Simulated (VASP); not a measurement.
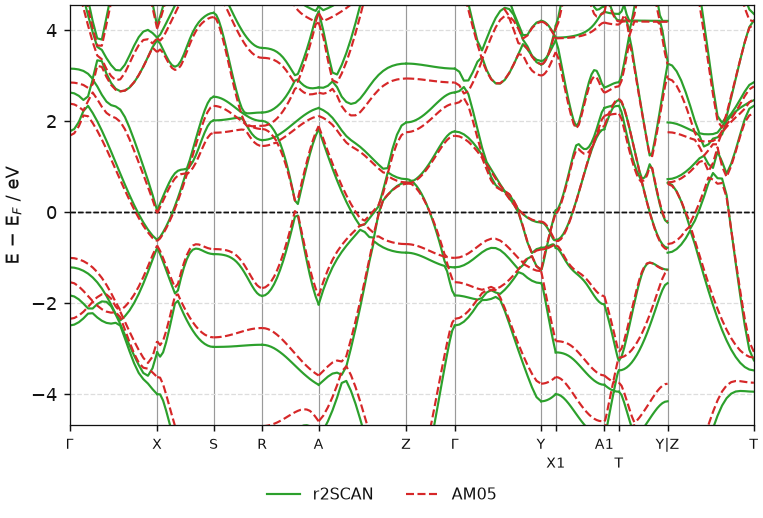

Band structures of TiSi, space group Amm2, 2 atoms in the primitive cell (a = 3.80 Å, b = 2.80 Å, c = 2.80 Å, α = 80.36°, β = 90.00°, γ = 90.00°), by two methods on the same cell. Each is counted from its own Fermi level.

### What changes from one method to the other?

Both give a metal. Levels within 1 eV of the Fermi level differ by 0.07 eV on average and by 0.22 eV at most (between Γ and Y). Filled levels 1 to 5 eV under it lie 0.23 eV higher on average in AM05 than in r2SCAN.

Settings. r2SCAN: VASP PAW PBE potentials, release 64 (Ti_sv, Si), no spin polarisation, no spin-orbit coupling, 7×10×10 k mesh, 520 eV cutoff, Fermi-Dirac smearing of 0.05 eV (VASP 6.6.1). AM05: VASP PAW PBE potentials, release 64 (Ti_sv, Si), no spin polarisation, no spin-orbit coupling, 7×10×10 k mesh, 520 eV cutoff, Fermi-Dirac smearing of 0.05 eV (VASP).

In reduced coordinates of the cell that was run, X is (0, 0.428, −0.428), S is (0, 0, −0.5), R is (−0.5, 0, −0.5), A is (−0.5, 0.428, −0.428), Z is (−0.5, 0, 0), Y is (0, −0.5, −0.5), X1 is (0, −0.428, −0.572), A1 is (−0.5, −0.428, −0.572) and T is (−0.5, −0.5, −0.5). The PAW data sets were made with another functional. The cell comes from a database of computed structures, and whether it is the stable form of this composition wasn't checked.

Wall-clock times with 2 atoms in the input: AM05 band structure, 73 s; r2SCAN band structure, 4.3 min. They ran on one MPI rank of Intel Xeon Platinum 8375C (Ice Lake). Launch command: `mpirun -np 1 vasp_std > vasp.out`. The times give a sense of scale, and aren't a controlled comparison. The hosts were shared with other jobs.
